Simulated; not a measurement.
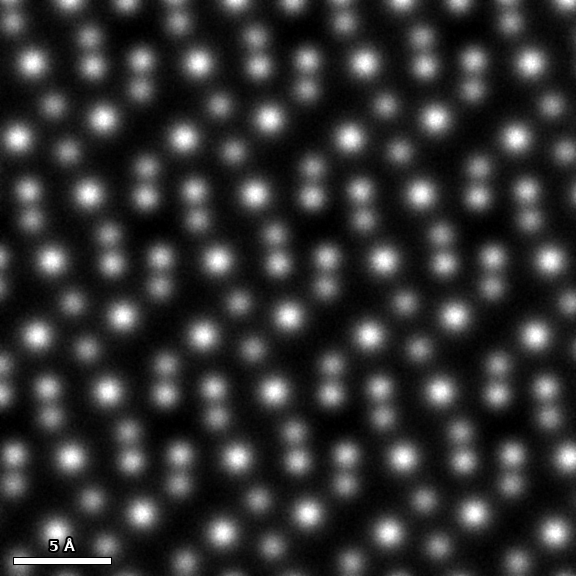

iDPC-like image of a crystal. Simulated as the projected potential of neutral atoms (B = 0.5 Å²) blurred by a 0.83 Å probe, the thin-sample limit of integrated differential phase contrast. Shot noise was added.

**Measure the repeat of the pattern.**

The pattern repeats on an oblique net of 8.6 × 10.3 Å with an angle of 96°.

**What is the plane group of the image?**

p2: twofold rotation points, no mirror or glide lines.

**How many columns does the smallest repeating cell hold, and how many levels of brightness?**

14 columns in the primitive cell of 88.4 Å², with 3 levels of brightness (about 100, 75, 60 % of the brightest, counted from the darkest point).

The crystal is Ba2Cd2As3 (C2/m, No. 12) seen along [010]. Structure: the geometry relaxed (final pressure about 1.2 GPa) with the program, DFT, PAW plane waves, pbe.

The run behind this (14 atoms in its input) needed 4.3 min of wall time on 2 threads (processor not recorded). Command: `dft run input.yaml --threads 2 --pin off --max-ram 3584MiB --backend cpu --events-out ev --progress --plain --runs-dir out`. The program was a development build.
